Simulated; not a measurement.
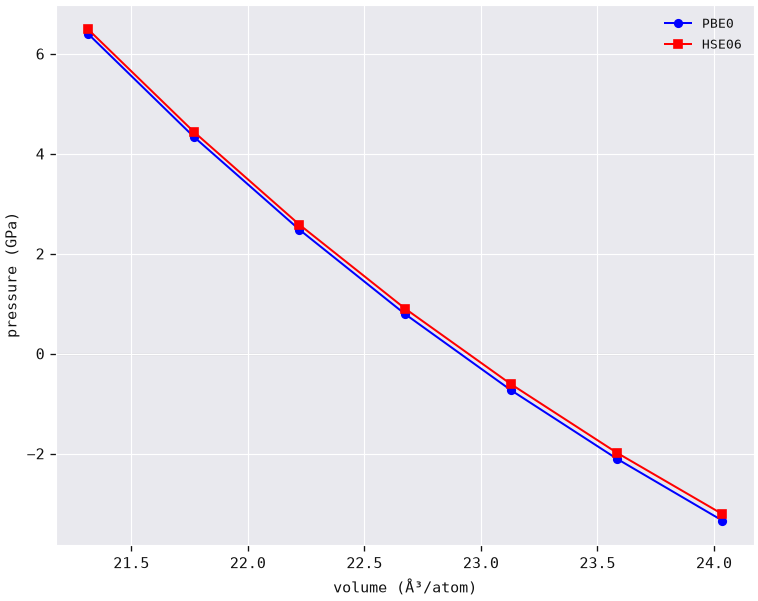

Pressure against volume, with one curve for each functional, for AlAs (space group F-43m).

The fitted equilibrium volumes, smallest first, are PBE0 22.907, HSE06 22.940 Å³/atom. The fitted bulk moduli, smallest first, are HSE06 75.8, PBE0 76.6 GPa. For PBE0, the pressure falls from 6.40 GPa at volume 21.31 Å³/atom to −3.34 GPa at 24.04 Å³/atom, and changes sign near 22.91 Å³/atom. For HSE06, the pressure falls from 6.49 GPa at volume 21.31 Å³/atom to −3.21 GPa at 24.04 Å³/atom, and changes sign near 22.95 Å³/atom.

How it was computed, with an electronic-structure code: plane-wave DFT, no spin polarisation; energies at scaled volumes of the given cell, shape and fractions fixed, counted from the fit's minimum, third-order Birch-Murnaghan fit. All runs: no spin polarisation.

k mesh 6×6×6; occupations Fermi–Dirac; smearing width 0.05 eV; potentials built-in PAW; wave cutoff 420 eV; density cutoff 1680 eV.

Timing: 16 timed runs behind this (inputs of 2 atoms) took 9.7 s to 2.7 min of wall time each (median 17 s), on 2 threads of AMD EPYC 7R13 (Zen 3), plus one NVIDIA H100 GPU for 14 of the runs. The hosts were shared with other jobs. The program was a development build.
